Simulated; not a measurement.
Input

```
crystal:
  lattice:
    - [3.2318763949, 0.0, 0.0]
    - [-1.6159381974, 2.7988870599, 0.0]
    - [0.0, 0.0, 35.168275603]
  atoms:
    - { symbol: W, position: [0.0, 0.0, 0.1050394137] }
    - { symbol: W, position: [0.0, 0.0, 0.4637426745] }
    - { symbol: W, position: [0.3333333333, 0.6666666667, 0.2814060084] }
    - { symbol: W, position: [0.3333333333, 0.6666666667, 0.65273098] }
    - { symbol: Se, position: [0.0, 0.0, 0.7007630109] }
    - { symbol: Se, position: [0.3333333333, 0.6666666667, 0.4156847996] }
    - { symbol: Se, position: [0.3333333333, 0.6666666667, 0.5118121791] }
    - { symbol: Se, position: [0.0, 0.0, 0.6046513579] }
    - { symbol: S, position: [0.0, 0.0, 0.3252672816] }
    - { symbol: S, position: [0.3333333333, 0.6666666667, 0.0611987115] }
    - { symbol: S, position: [0.3333333333, 0.6666666667, 0.1488933038] }
    - { symbol: S, position: [0.0, 0.0, 0.2375592788] }
kpoints:
  mp_grid: { grid: [12, 12, 2] }
  band_path:
    path:
      - [0.0, 0.0, 0.0]
      - [0.5, 0.0, 0.0]
      - [0.3333333333, 0.3333333333, 0.0]
      - [0.0, 0.0, 0.5]
      - [0.5, 0.0, 0.5]
      - [0.3333333333, 0.3333333333, 0.5]
    npoints: 1
hamiltonian:
  xc: r2scan
  dispersion: rvv10
scf:
  occupations: { method: fermi_dirac, width: 0.03 }
  n_extra_bands: 7
output:
  forces: true
  stress: true
  eigenvalues: true
  write_density: true
  write_potential: true
  elf: true
  volumetric_format: npy
```

Command:

```sh
dft run input.yaml --threads 4 --pin off --max-ram 4608MiB --backend cpu --events-out ev --progress --plain --runs-dir out
```

Below, planes, directions and counts refer to the conventional cell (a = 3.23 Å, b = 3.23 Å, c = 35.17 Å, α = 90.00°, β = 90.00°, γ = 120.00°).

Space group P3m1; a structure from a database of computed crystals, not necessarily the ambient phase; started from the database structure prototype, which need not be the ambient phase.

Method: DFT, r2SCAN+rVV10, plane waves, PAW.

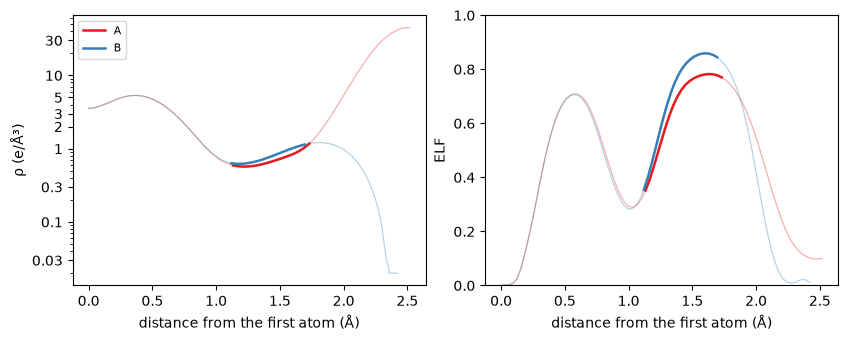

WSeS. Valence charge density (pseudo) and ELF along straight lines between neighbouring atoms. Thin, pale parts lie inside the atomic spheres.

The density is the valence pseudo-density of a PAW calculation; it isn't the true density close to the nuclei.

### Which curve belongs to which contact (W–S and W–Se)? The first atom named is at distance zero.

Curve A: W–Se (2.52 Å): the density is about 0.57 e/Å³ at the midpoint; the ELF is about 0.55 at the midpoint. Curve B: W–S (2.42 Å): the density is about 0.62 e/Å³ at the midpoint; the ELF peaks at about 0.85 in the valence shell of S, 0.8 Å from its nucleus, and is about 0.50 at the midpoint.

The r2SCAN+rVV10 single point behind this (12 atoms in its input) needed 79 s of wall time on 4 threads of Arm Neoverse V2, with a peak memory of 2.1 GiB. The host was shared, and the program was a development build.
